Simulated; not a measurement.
# Run report: BaCu2S2, band-structure calculation (part 1 of 2)

The run: band-structure calculation of BaCu2S2 (5 atoms in the cell). Method and program: DFT, HSE06, plane waves, PAW, no spin polarisation (unnamed code).

The structure derives from a Materials Project entry. The geometry comes from this level: r2SCAN (a point of a series of strains). It belongs to a series of runs on one base structure; here: hydrostatic strain +4.0%. Figures and captions count atoms from 1; the log counts them from 0 in places.

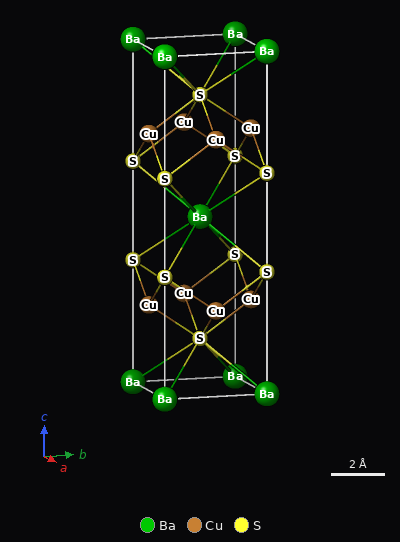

The structure as given in the input (ball-and-stick view of the cell 2 times as large as that of the calculation, set on its symmetry axes, seen slightly off an axis). An atom can appear more than once, as a periodic image.

The input:
```yaml
crystal:
  lattice:
    - [-2.0210817362, 2.0210817362, 6.5708036781]
    - [2.0210817362, -2.0210817362, 6.5708036781]
    - [2.0210817362, 2.0210817362, -6.5708036781]
  atoms:
    - { symbol: Ba, position: [0.0, 0.0, 0.0] }
    - { symbol: Cu, position: [0.75, 0.25, 0.5] }
    - { symbol: Cu, position: [0.25, 0.75, 0.5] }
    - { symbol: S, position: [0.6441381915, 0.6441381915, 0.0] }
    - { symbol: S, position: [0.3558618085, 0.3558618085, 0.0] }
kpoints:
  mp_grid: { grid: [6, 6, 6] }
  band_path:
    path:
      - [0.0, 0.0, 0.0]
      - [0.0, 0.0, 0.5]
      - [0.25, 0.25, 0.25]
      - [0.0, 0.5, 0.0]
      - [0.5, 0.5, -0.5]
      - [0.2736521585, 0.7263478415, -0.2736521585]
      - [-0.2736521585, 0.2736521585, 0.2736521585]
      - [-0.047304317, 0.047304317, 0.5]
      - [0.5, 0.5, -0.047304317]
    npoints: 1
hamiltonian:
  xc: hse06
scf:
  occupations: { method: fixed }
  n_extra_bands: 5
output:
  forces: true
  stress: true
  eigenvalues: true
```

Run on 4 threads of Arm Neoverse V1, 24 GiB of memory available, shared host.

Command:
```bash
dft run input.yaml --threads 4 --pin off --max-ram 4608MiB --backend cpu --events-out ev --progress --plain --runs-dir out
```

What the program printed:
```
Warning: output.stress: scf.convergence.dr2_threshold = 1e-7 eV (the SCF's general default) is looser than the 5e-10 eV advised for a printed stress (1e-10 eV for each atom of the cell: 5). What an SCF threshold leaves in a stress goes as its square root, and in the free energy as the threshold itself, and one threshold admits the most on a small cell: of the crystals measured, under no hybrid functional and no lock of the moments, on runs that ended without the residual-converged pass, on stresses that held no estimate of that error, the worst erred by over 100 MPa in a component at 1e-7 eV an atom and by under 5 at 1e-10. Set scf.convergence.dr2_threshold to 5e-10 eV or tighter. The threshold is an SCF's pass mark: one that does not reach it within its budget of iterations ends unconverged, or closes short of it on a stop that the run arms, and scf.convergence.dr2_threshold's page says what that costs each kind of run
Warning: output.stress: scf.exx.energy_threshold = 1e-6 eV is looser than the 5e-8 eV advised for a stress under a hybrid functional (1e-8 eV for each atom of the cell: 5). Every SCF of the exchange loop can meet its threshold on dr2 while the loop round them stops early: no threshold on dr2 bounds what that leaves in the stress. Set scf.exx.energy_threshold to 5e-8 eV or tighter. The threshold is the loop's pass mark: a loop that does not reach it within its budget of cycles ends unconverged, and scf.exx.energy_threshold's page has the law
basis.fft_grid_basis auto: the FFT boxes are laid along the combinations [[1, 0, 1], [0, 1, 1], [0, 0, 1]] of the cell's own vectors, 4.042, 4.042 and 7.166 Å long. The dense box has 30×30×48 points. Along the cell's own vectors, as sized, it would have 48×48×48, 2.56 times as many. Of the 16 symmetry operations that the crystal satisfies within crystal.symmetry.tolerance (time reversal apart; of a slab, those that keep its plane) the dense box along the cell's own vectors carries 16, and the one as laid loses 12 of those. basis.fft_grid_basis: typed keeps the cell's own vectors: state it where this run's energies or levels are differenced outside the engine with another run's, or held beside a run that keeps those vectors.
scf.n_extra_bands = 5 over 30 filled bands (N_el = 60.0): the run solves 35 bands
Engine: dft, aarch64-unknown-linux-gnu
Pseudopotentials: kind: paw
Pseudopotential: Ba, paw, valence charge 10, recommended cutoff 420 eV (normal), Ba.paw
Pseudopotential: Cu, paw, valence charge 19, recommended cutoff 420 eV (normal), Cu.paw
Pseudopotential: S, paw, valence charge 6, recommended cutoff 420 eV (normal), S.paw
Functional definition: HSE06
  parameter a = 0.25
  parameter omega = 0.11/bohr
  exchange = pbe_x - a*pbe_x_sr(omega) + a*exact_x_sr(omega)
  correlation = pbe_c
davidson cushion auto → on  (no smearing: the cushion is to keep the highest requested band from converging to the state above it; pin scf.eigensolver.cushion to override)
Crystal: 5 atoms, lattice volume = 107.361 Å³
Basis set: ecut = 420 eV, 2089 PW (Γ), FFT grids on a1+a3, a2+a3, a3, exchange–correlation on 60×60×96 points (8 copies of the dense FFT grid, shifted against one another)
Bands: 35, of which v1, the nominal top of the filled ones, is band 30 counted from 1 (29 counted from 0)
Symmetry: 16 space group operations
Space group: I4/mmm (ITA 139), of the structure as read, at distance tolerance 4.8e-5 Å
k-points: 30 of 216
Non-local potential: Ba, projectors of the file, l = 0: 3, l = 1: 2, l = 2: 2, l = 3: 2
Non-local potential: Cu, projectors of the file, l = 0: 3, l = 1: 2, l = 2: 3, l = 3: 1
Non-local potential: S, projectors of the file, l = 0: 2, l = 1: 2, l = 2: 2
PAW form: soft (Blöchl's): semilocal exchange-correlation on the pseudo side does not see the compensation charge
PAW frozen core: Ba, regenerated for the run's functional, and the local potential with it (the file was generated under x = pbe(κ = 0.804, μ = 0.2195149727645171), c = pbe(β = 0.06672455060314922))
PAW frozen core: Cu, regenerated for the run's functional, and the local potential with it (the file was generated under x = pbe(κ = 0.804, μ = 0.2195149727645171), c = pbe(β = 0.06672455060314922))
PAW frozen core: S, regenerated for the run's functional, and the local potential with it (the file was generated under x = pbe(κ = 0.804, μ = 0.2195149727645171), c = pbe(β = 0.06672455060314922))
PAW one-centre angular grid: Ba, 194 points (default); XC on 64 Gauss nodes
PAW one-centre angular grid: Cu, 590 points (default); XC on 64 Gauss nodes
PAW one-centre angular grid: S, 110 points (default); XC on 64 Gauss nodes
Initial density: superposition of atomic densities (neutral atoms: chi_scale 0, normalization atom), corrected by the library's trained network
Initial wavefunctions: pseudopotential atomic-orbital guess
Functional: x = pbe(κ = 0.804, μ = 0.2195149727645171), c = pbe(β = 0.06672455060314922), warm-up for x = pbe(κ = 0.804, μ = 0.2195149727645171) + 0.25 (exact − pbe) at short range (hse, ω = 0.20786987370883472 Å⁻¹), c = pbe(β = 0.06672455060314922); HSE06 as pw.x's `hse` composes it (authors' and Libxc's form: `xc: wpbeh`)
SCF iter   1: F=—  HF=-21008.492947 eV  |F-HF|=—  |Δ(HF+E_count)|=         —  Δρ=1.70e-3  dr2=4.15e-3  ethr=1.77e-3  ⟨swp⟩=10.4  Hψ=5707  notcnv=0
preconditioner: auto → none  [insulator: Δε(μ)=0.705 eV  Ē_g=8.029 eV  n_scr=32 (ndim 8)  ℏωp=23.2 eV  f_vac=0.000]
SCF iter   2: F=—  HF=-21008.495899 eV  |F-HF|=—  |Δ(HF+E_count)|=   2.95e-3  Δρ=9.72e-4  dr2=1.07e-3  ethr=6.92e-6  ⟨swp⟩=5.6  Hψ=4289  notcnv=0  defer=4
SCF iter   3: F=—  HF=-21008.495669 eV  |F-HF|=—  |Δ(HF+E_count)|=   2.31e-4  Δρ=5.33e-4  dr2=2.09e-4  ethr=1.78e-6  ⟨swp⟩=4.5  Hψ=3057  notcnv=0  defer=3
SCF iter   4: F=—  HF=-21008.495842 eV  |F-HF|=—  |Δ(HF+E_count)|=   1.74e-4  Δρ=7.52e-4  dr2=6.40e-4  ethr=3.48e-7  ⟨swp⟩=5.0  Hψ=3418  notcnv=0  defer=1  recentre
iter 5 solved again at ethr=2.51e-8 eV; its pass at ethr=3.48e-7 eV (dr2=1.51e-5 eV) is discarded
SCF iter   5: F=-21008.495745 eV  HF=-21008.495746 eV  |F-HF|=4.60e-7  |Δ(HF+E_count)|=   9.63e-5  Δρ=1.36e-4  dr2=1.51e-5  ethr=2.51e-8  ⟨swp⟩=3.8  Hψ=5552  notcnv=0
SCF 1 stopped early in 5 iterations: F = -21008.495745 eV  dr2 = 1.51e-5
  greatest PAW one-centre occupation: 1.000 electrons in one spin orbital (limit 2), on the Cu atom at site 2 (counted from 0), in its partial waves of l = 0
Initial density: handed on by an earlier stage of this run
Initial wavefunctions: those handed on with the density
Functional: x = pbe(κ = 0.804, μ = 0.2195149727645171) + 0.25 (exact − pbe) at short range (hse, ω = 0.20786987370883472 Å⁻¹), c = pbe(β = 0.06672455060314922); HSE06 as pw.x's `hse` composes it (authors' and Libxc's form: `xc: wpbeh`)
Exchange kernel: α = 0.2500, screened, ω = 0.2079 Å⁻¹, Wigner–Seitz truncation, v(0) = 1046.8432 eV·Å³, q-mesh 6×6×6, nearest image of the exchange supercell L = 24.25 Å, pair-density grid 27×27×45, without the augmentation charges, whose exchange is taken in its separable form by FFT convolution over the k-point mesh (the finest that the files' search goes to), smooth part of the exact exchange by density-matrix convolution
Frozen-core exchange: fock
SCF iter   1: F=—  HF=-21013.335239 eV  |F-HF|=—  |Δ(HF+E_count)|=         —  Δρ=3.78e-2  dr2=1.23e0  ethr=2.52e-7  ⟨swp⟩=10.3  Hψ=7147  notcnv=0
preconditioner: auto → none  [insulator: Δε(μ)=2.027 eV  Ē_g=10.136 eV  n_scr=32 (ndim 8)  ℏωp=23.2 eV  f_vac=0.000]
SCF iter   2: F=—  HF=-21013.497070 eV  |F-HF|=—  |Δ(HF+E_count)|=   1.62e-1  Δρ=4.36e-2  dr2=1.82e0  ethr=2.52e-7  ⟨swp⟩=9.8  Hψ=7468  notcnv=0  defer=4
SCF iter   3: F=—  HF=-21013.096366 eV  |F-HF|=—  |Δ(HF+E_count)|=   4.01e-1  Δρ=2.51e-3  dr2=1.21e-2  ethr=2.52e-7  ⟨swp⟩=8.1  Hψ=6546  notcnv=0  defer=1
SCF iter   4: F=—  HF=-21013.130831 eV  |F-HF|=—  |Δ(HF+E_count)|=   3.45e-2  Δρ=2.37e-3  dr2=2.90e-2  ethr=2.52e-7  ⟨swp⟩=7.9  Hψ=5534  notcnv=0  defer=6
SCF iter   5: F=—  HF=-21013.124990 eV  |F-HF|=—  |Δ(HF+E_count)|=   5.84e-3  Δρ=2.68e-3  dr2=6.46e-3  ethr=2.52e-7  ⟨swp⟩=6.2  Hψ=4844  notcnv=0  defer=7
SCF iter   6: F=—  HF=-21013.123496 eV  |F-HF|=—  |Δ(HF+E_count)|=   1.49e-3  Δρ=4.95e-4  dr2=4.46e-4  ethr=2.52e-7  ⟨swp⟩=5.0  Hψ=4302  notcnv=0
SCF iter   7: F=—  HF=-21013.125973 eV  |F-HF|=—  |Δ(HF+E_count)|=   2.48e-3  Δρ=1.33e-3  dr2=1.16e-3  ethr=2.52e-7  ⟨swp⟩=5.3  Hψ=3845  notcnv=0
SCF iter   8: F=-21013.125667 eV  HF=-21013.125670 eV  |F-HF|=3.35e-6  |Δ(HF+E_count)|=   3.03e-4  Δρ=4.24e-5  dr2=1.01e-5  ethr=2.52e-7  ⟨swp⟩=4.0  Hψ=3653  notcnv=0
SCF 2 stopped early in 8 iterations: F = -21013.125667 eV  dr2 = 1.01e-5
  Residual-converged pass: ⟨swp⟩=4.3  Hψ=3735  notcnv=0  max |occ|·‖R‖ = 6.6e-6 eV (tolerance 6.7e-6 eV)  dr2=1.01e-5  dr2_onsite=4.12e-7  max |Δocc| = 0.0e0
  greatest PAW one-centre occupation: 1.000 electrons in one spin orbital (limit 2), on the Cu atom at site 2 (counted from 0), in its partial waves of l = 1
hybrid outer 1: dexx = +4.270e-2 eV, tail = 1.93e-4 eV
Exchange kernel: α = 0.2500, screened, ω = 0.2079 Å⁻¹, Wigner–Seitz truncation, v(0) = 1046.8432 eV·Å³, q-mesh 6×6×6, nearest image of the exchange supercell L = 24.25 Å, pair-density grid 27×27×45, without the augmentation charges, whose exchange is taken in its separable form by FFT convolution over the k-point mesh (the finest that the files' search goes to), smooth part of the exact exchange by density-matrix convolution
Frozen-core exchange: fock
SCF iter   1: F=—  HF=-21013.125137 eV  |F-HF|=—  |Δ(HF+E_count)|=         —  Δρ=8.50e-5  dr2=4.52e-6  ethr=1.61e-6  ⟨swp⟩=3.7  Hψ=2430  notcnv=0
preconditioner: auto → none  [insulator: Δε(μ)=1.569 eV  Ē_g=9.679 eV  n_scr=32 (ndim 8)  ℏωp=23.2 eV  f_vac=0.002]
SCF iter   2: F=—  HF=-21013.125142 eV  |F-HF|=—  |Δ(HF+E_count)|=   4.61e-6  Δρ=5.21e-5  dr2=2.51e-6  ethr=7.10e-9  ⟨swp⟩=5.0  Hψ=4217  notcnv=0
SCF iter   3: F=—  HF=-21013.125142 eV  |F-HF|=—  |Δ(HF+E_count)|=   1.79e-7  Δρ=2.57e-5  dr2=1.06e-6  ethr=3.75e-9  ⟨swp⟩=4.2  Hψ=2868  notcnv=0  defer=1
SCF iter   4: F=—  HF=-21013.125142 eV  |F-HF|=—  |Δ(HF+E_count)|=   1.64e-7  Δρ=6.08e-6  dr2=2.94e-7  ethr=1.34e-9  ⟨swp⟩=3.2  Hψ=2523  notcnv=0
SCF iter   5: F=—  HF=-21013.125143 eV  |F-HF|=—  |Δ(HF+E_count)|=   1.54e-6  Δρ=4.70e-6  dr2=4.14e-8  ethr=9.04e-11  ⟨swp⟩=6.4  Hψ=4271  notcnv=0  defer=16
SCF iter   6: F=—  HF=-21013.125143 eV  |F-HF|=—  |Δ(HF+E_count)|=   1.03e-8  Δρ=1.11e-6  dr2=8.69e-9  ethr=5.29e-11  ⟨swp⟩=3.8  Hψ=2637  notcnv=0  defer=5
SCF iter   7: F=—  HF=-21013.125143 eV  |F-HF|=—  |Δ(HF+E_count)|=   5.71e-8  Δρ=1.23e-6  dr2=1.99e-9  ethr=3.35e-12 (applied; sched 1.78e-12)  ⟨swp⟩=7.4  Hψ=4414  notcnv=0  defer=33
SCF iter   8: F=-21013.125143 eV  HF=-21013.125143 eV  |F-HF|=1.96e-10  |Δ(HF+E_count)|=   3.53e-9  Δρ=4.85e-7  dr2=2.46e-10  ethr=2.99e-12 (applied; sched 1.78e-12)  ⟨swp⟩=6.4  Hψ=3384  notcnv=0  defer=31
SCF 3 converged in 8 iterations: F = -21013.125143 eV  dr2 = 2.46e-10
  Residual-converged pass: ⟨swp⟩=3.2  Hψ=2625  notcnv=0  max |occ|·‖R‖ = 7.0e-7 eV (tolerance 7.0e-7 eV)  dr2=2.46e-10  dr2_onsite=1.01e-10  max |Δocc| = 0.0e0
hybrid outer 2: dexx = +2.108e-6 eV, tail = 1.29e-7 eV, Δε = 9.70e-3 eV (about 3.66e-4 eV left of the loop's levels), ΔF = 4.13e-4 eV/Å (tail 2.18e-4)
Exchange kernel: α = 0.2500, screened, ω = 0.2079 Å⁻¹, Wigner–Seitz truncation, v(0) = 1046.8432 eV·Å³, q-mesh 6×6×6, nearest image of the exchange supercell L = 24.25 Å, pair-density grid 27×27×45, without the augmentation charges, whose exchange is taken in its separable form by FFT convolution over the k-point mesh (the finest that the files' search goes to), smooth part of the exact exchange by density-matrix convolution
Frozen-core exchange: fock
SCF iter   1: F=—  HF=-21013.125143 eV  |F-HF|=—  |Δ(HF+E_count)|=         —  Δρ=4.42e-6  dr2=1.61e-8  ethr=1.07e-9  ⟨swp⟩=5.6  Hψ=2519  notcnv=0
SCF iter   2: F=-21013.125143 eV  HF=-21013.125143 eV  |F-HF|=2.26e-10  |Δ(HF+E_count)|=   2.19e-9  Δρ=4.16e-7  dr2=5.64e-10  ethr=2.24e-11  ⟨swp⟩=4.8  Hψ=3153  notcnv=0
SCF 4 converged in 2 iterations: F = -21013.125143 eV  dr2 = 5.64e-10
  Residual-converged pass: ⟨swp⟩=3.9  Hψ=3199  notcnv=0  max |occ|·‖R‖ = 9.6e-7 eV (tolerance 9.7e-7 eV)  dr2=5.76e-10  dr2_onsite=7.46e-10  max |Δocc| = 0.0e0
```

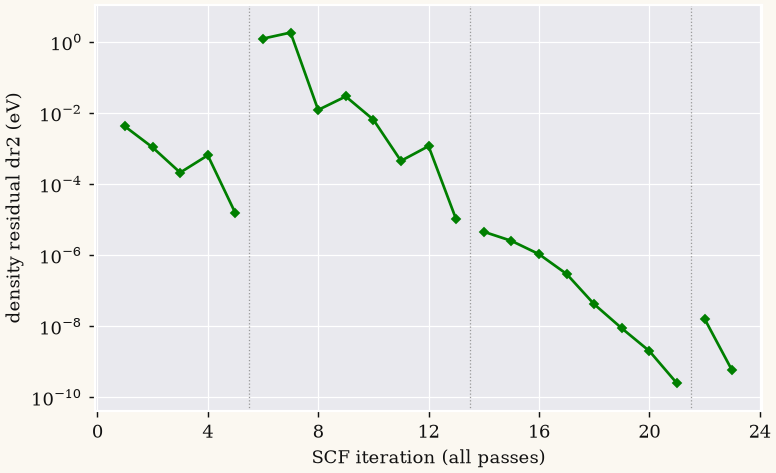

Convergence of the self-consistent field: density residual dr2 against the SCF iteration. The run starts with a semilocal functional; after that each stretch between dotted lines is one SCF of the hybrid functional between two exact rebuilds of the exchange operator by the outer loop. Early passes are stopped at a loose threshold. The passes take 5, 8, 8 and 2 iterations.

Run time: the HSE06 single point behind this (5 atoms in its input) needed 5.5 min of wall time on 4 threads of Arm Neoverse V1. The machine was shared with other jobs. The unnamed code was a development build.
